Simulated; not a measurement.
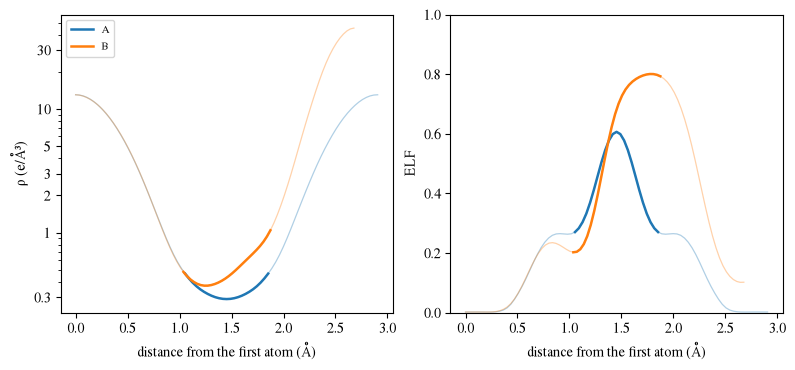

The picture shows: InSe. Valence electron density and ELF along straight lines between neighbouring atoms. Thin, pale parts lie inside the atomic spheres.

Space group P-6m2; a cell that goes back to a database of computed crystals (as listed there, or changed since), not necessarily the ambient phase.

Computed with an electronic-structure code, Kohn-Sham DFT of a periodic cell, PBE, built-in PAW.

The density is the valence pseudo-density of a PAW calculation; it isn't the true density close to the nuclei.

> Which curve belongs to which contact (In–In and In–Se)? The first atom named is at distance zero.

Curve A: In–In (2.91 Å): ρ at the midpoint is about 0.29 e/Å³; the ELF peaks at about 0.60 between the atoms. Curve B: In–Se (2.68 Å): ρ is about 0.38 e/Å³ halfway; the ELF is about 0.50 at the midpoint.

A run of the PBE single point behind this (8 atoms in its input) needed 7.8 s of wall time on 4 threads of Arm Neoverse V1, with a peak memory of 0.79 GiB. The host was shared with other jobs. The program was a development build.
